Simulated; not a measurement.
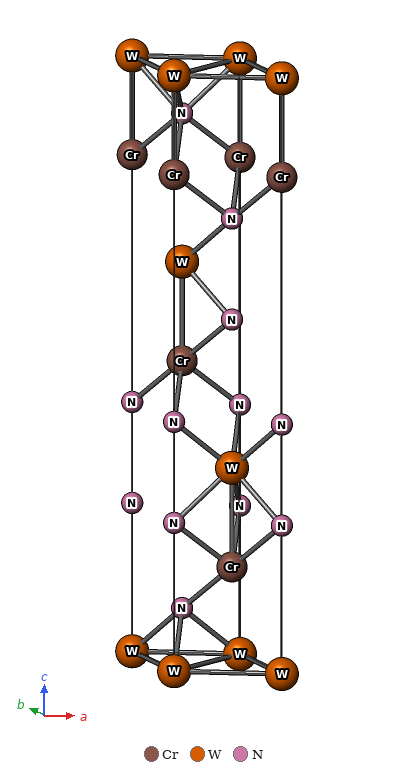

Structure drawing (ball-and-stick), viewed slightly off an axis. One conventional unit cell is outlined, and atoms on its boundary appear in each equivalent place.

Unit-cell dimensions: a = 2.674 Å, b = 2.674 Å, c = 14.965 Å, α = 90.00°, β = 90.00°, γ = 120.00°.

> Count the atoms and give the formula.

CrWN2. The cell holds 3 Cr, 3 W, 6 N, counting shared atoms by their share.

> Which of the Bravais lattices applies?

Rhombohedral (trigonal R) lattice; the crystal system is trigonal.

> What space-group symmetry does the structure have?

R3m (No. 160), with Cr on 3a, W on 3a, N on 3a and N on 3a.

> Which atoms are bonded to N?

Each N has three Cr and three W (about 2.0 Å to Cr, 2.0 Å to W).

> How do the bonded atoms link up through the crystal?

The bonds build a three-dimensional framework.

It goes back to a structure listed in the Materials Project. The cell was then strained or its atoms displaced on purpose. It went into a calculation with the program.

At this level of theory the run's own cell isn't at rest (compressed, at 79 GPa and force components up to 1.5 eV/Å), so its distances can differ from those at equilibrium, the more so the softer the solid.

Timing: the run behind this (4 atoms in its input) took 24 s (wall time) on 2 threads of Intel Xeon Platinum 8488C (Sapphire Rapids), with a peak memory of 0.61 GiB. Command: `dft run input.yaml --threads 2 --pin off --max-ram 6144MiB --backend cpu --events-out ev --progress --plain --runs-dir out`. The host was shared, so the time is rough. The program was a development build.
